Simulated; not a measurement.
Structure data:

```
Au Mn
1.0
     6.61007    0.00000    0.00000
     0.00000    6.61007    0.00000
     0.00000    0.00000    4.04317
Au Mn
8 2
Cartesian
  5.2535 3.9756 0.0000
  5.9395 1.9484 2.0216
  0.6706 4.6616 2.0216
  1.3566 2.6344 0.0000
  1.9484 0.6706 2.0216
  2.6344 5.2535 0.0000
  3.9756 1.3566 0.0000
  4.6616 5.9395 2.0216
  0.0000 0.0000 0.0000
  3.3050 3.3050 2.0216
```

What does this file describe?

Answer. The solid is MnAu₄. Space group: I4/m (No. 87). Lattice: body-centred tetragonal. With Z = 2, the cell contains 2 Mn, 8 Au. Around each Au lie nine Au and three Mn in a cuboctahedral arrangement (2.88 to 3.03 Å to Au, 2.89 to 2.96 Å to Mn). Mn is surrounded by twelve Au in a cuboctahedral arrangement at 2.89 to 2.96 Å. The bonds build a three-dimensional framework.

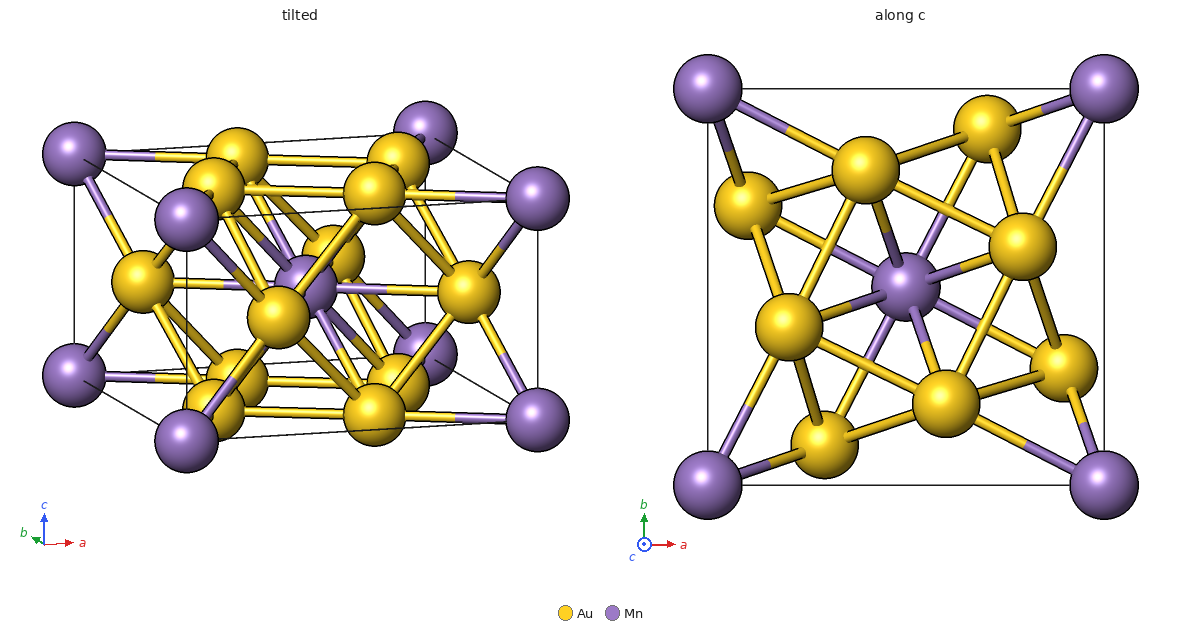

Figure: ball-and-stick view slightly off an axis and along the c axis. One conventional unit cell is framed, with atoms on its boundary repeated.

It goes back to a structure listed in the Materials Project. The cell was then strained or its atoms displaced on purpose. It was relaxed at fixed volume with DFT PBE, scalar-relativistic, plane waves, PAW.

The PBE fixed-volume relaxation behind this (5 atoms in its input) took 36 s of wall time on 4 threads of Arm Neoverse V1, with a peak memory of 0.84 GiB. The command was `dft run input.yaml --threads 4 --pin off --max-ram 7168MiB --backend cpu --events-out ev --progress --plain --runs-dir out`. The host was shared, so the time is rough. The program was a development build.
